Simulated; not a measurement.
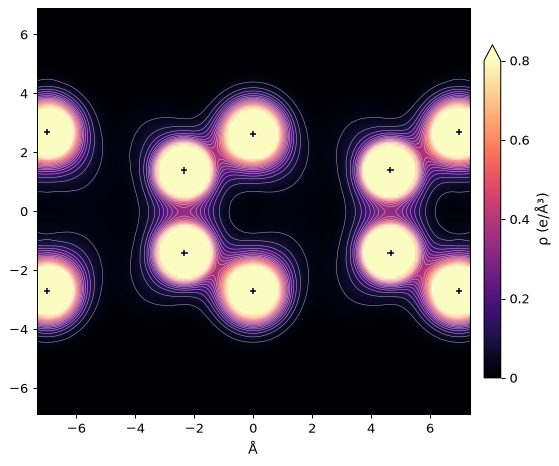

The valence pseudo-density on a plane through atoms (crosses mark nuclei in the plane).

These are results of an electronic-structure code, DFT PBE+D3(BJ), scalar-relativistic, plane waves, PAW, not measurements.

Candidates:
A. InSe (slab), a = 8.07 Å, b = 8.07 Å, c = 27.88 Å, α = 90.00°, β = 90.00°, γ = 120.00°. 
B. CaO (slab), a = 6.76 Å, b = 6.76 Å, c = 20.78 Å, α = 90.00°, β = 90.00°, γ = 90.00°. 

Q: Which candidate gave the map?

A: Candidate A: InSe on the (110) plane of the calculation cell, a cut from vacuum to vacuum, which holds Se and In. In–Se (2.66 Å): the density is about 0.39 e/Å³ at the midpoint. In–In (2.80 Å): the density is about 0.34 e/Å³ at the midpoint.

Time and hardware: of two timed runs behind this, the shorter needed 19 s of wall time and the longer 22 s, on 4 threads of Arm Neoverse V1 or Intel Xeon Platinum 8175M (Skylake/Cascade Lake). Shared hosts; development build.
